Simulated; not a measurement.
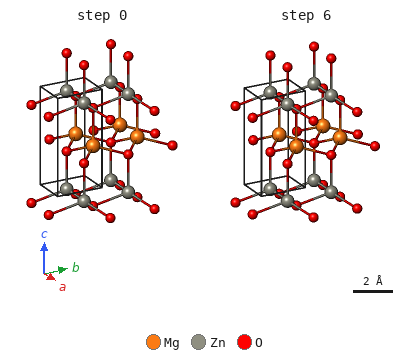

The structure of solid MgZnO₂ (built on the database structure type) before (left) and after (right) a relaxation, at one scale.

Style: ball-and-stick. Shown: the cell of the calculation, repeated 2 × 2 × 1 with one cell outlined, slightly off an axis.

Level of theory: DFT, PBEsol, plane waves, PAW. (plane-wave cutoff 420 eV; k-point mesh 9 × 9 × 4; occupations fermi dirac; smearing width 0.03 eV; no spin polarisation; cell and atoms relaxed; force threshold 0.01 eV/Å; at most 120 steps)

Question: What changed between the two?

Answer: After 4 accepted moves (6 points after the start) the energy has fallen by 8.3 meV per atom. Largest force component: 0.17 eV/Å at the start, 0.0015 eV/Å at the end. Pressure: −4.99 GPa at the start and −0.01 GPa at the end. At 2 points the geometry stayed and the basis and grid were re-selected for the new cell (energy shift of 1.5 meV per atom at most each time). An O atom moves most relative to the cell: 0.010 Å along +c. By element the largest moves are O 0.010 Å, Mg 0.003 Å, Zn 0.002 Å. The volume changes by −4.0 %, with a = b 3.306 → 3.265 Å (−1.2 %), c 5.209 → 5.124 Å (−1.6 %). Some distances before and after: O–Zn 2.012 → 1.976 Å, Mg–O 1.989 → 1.964 Å, Mg–O 2.011 → 1.991 Å. The space group stays P3m1 (No. 156). The run took 11 s on 2 threads of AMD EPYC 7R13 Processor (Zen 3) (shared host), peak memory 0.59 GiB.
